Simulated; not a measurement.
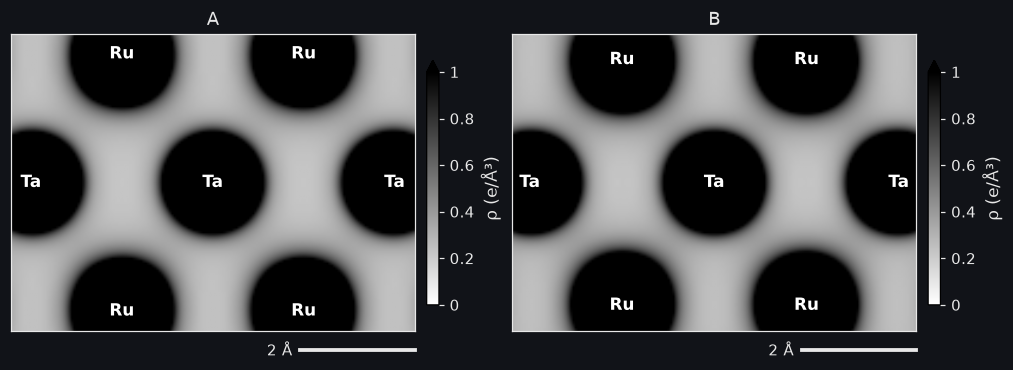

TaRu. The valence charge density (pseudo) of two cells that differ in size and shape, on the (11̄0) plane of each (indices in the axes of the calculation cell), at one length scale and on one colour scale: A has 16.2 Å³ an atom and B 15.0.

Computed without spin polarisation.

Level of theory: DFT PBEsol, scalar-relativistic, plane waves, PAW.

In a PAW calculation such maps are meaningful between the atoms, not at the nuclei.

The larger cell:

```yaml
crystal:
  lattice:
    - [3.18690, 0.00000, 0.00000]
    - [0.00000, 3.18690, 0.00000]
    - [0.00000, 0.00000, 3.18690]
  atoms:
    - { symbol: Ta, position: [0.50000, 0.50000, 0.50000] }
    - { symbol: Ru, position: [0.00000, 0.00000, 0.00000] }
```

The smaller cell: a = 3.046 Å, b = 3.046 Å, c = 3.234 Å, α = 90.00°, β = 90.00°, γ = 90.00°.

Q: What does the compression do to the bonding and the properties?

A: From the larger cell to the smaller, the shortest Ta–Ru contact goes from 2.76 to 2.69 Å, and the density at its midpoint from 0.35 to 0.39 e/Å³; the pressure goes from −11 to 9 GPa.

Time and hardware: of two timed runs behind this (PBEsol single point; inputs of 2 atoms), the shorter took 4.8 s of wall time and the longer 9.6 s, on 2 threads of AMD EPYC 7R43 (Zen 3). The hosts were shared with other jobs. The program was a development build.
